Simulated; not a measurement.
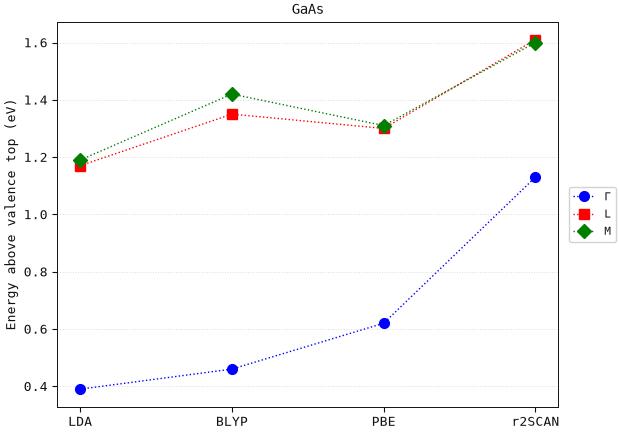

Lowest conduction level at each named k point, counted from the valence-band top at Γ, by several methods on one cell of wurtzite GaAs, space group P6_3mc (No. 186), 4 atoms in the cell, volume scaled by a factor 0.98; a = 3.967 Å, c = 6.542 Å (hexagonal axes). All runs are without spin-orbit coupling and carry no moments. The cell is at 4 GPa in PBE.

### Does r2SCAN shift these levels rigidly from PBE?

The shifts are +0.51 eV at Γ, +0.31 eV at L and +0.29 eV at M, and at points that aren't plotted +0.40 eV (A): over the named points that both runs hold, a spread of 0.22 eV on a mean of 0.38 eV, so one shift doesn't describe them.

### How do the methods rank at Γ?

From low to high: LDA 0.39, BLYP 0.46, PBE 0.62, r2SCAN 1.13 eV.

### Do the methods agree on which of these conduction levels is lowest?

Yes: all put it at Γ.

| method | program | Γ (eV) | L (eV) | M (eV) |
| --- | --- | --- | --- | --- |
| LDA | unnamed code | 0.39 | 1.17 | 1.19 |
| BLYP | unnamed code | 0.46 | 1.35 | 1.42 |
| PBE | unnamed code | 0.62 | 1.30 | 1.31 |
| r2SCAN | unnamed code | 1.13 | 1.61 | 1.60 |

Settings. LDA: built-in PAW, 8×8×4 k mesh, 420 eV cutoff, Fermi-Dirac smearing of 0.05 eV. BLYP: BLYP with D4 dispersion, built-in PAW, 8×8×4 k mesh, 420 eV cutoff, Fermi-Dirac smearing of 0.05 eV. PBE: built-in PAW, 8×8×4 k mesh, 420 eV cutoff, Fermi-Dirac smearing of 0.05 eV. r2SCAN: r2SCAN with D4 dispersion, built-in PAW, 8×8×4 k mesh, 500 eV cutoff, Fermi-Dirac smearing of 0.05 eV.

These are four of the 10 methods that were run on this cell. Spin-orbit coupling is left out, which matters for As. LDA, GGA and most meta-GGA functionals understate gaps. The usual form of GaAs is zincblende. LDA, BLYP and r2SCAN: the PAW data sets were made with another functional.

Wall-clock times with 4 atoms in the input: LDA single point, 4.1 s on one thread; r2SCAN+D4 single point, 4.8 s on 2 threads; BLYP+D4 single point, 6 s on 2 threads; PBE single point, 10 s on one thread. They ran on various Arm Neoverse and Intel Xeon processors. Launch command of the longest: `dft run input.yaml --threads 1 --pin off --max-ram 3584MiB --backend cpu --events-out ev --progress --plain --runs-dir out`. Each time covers all that its run computed. The hosts were shared, and the program was a development build.
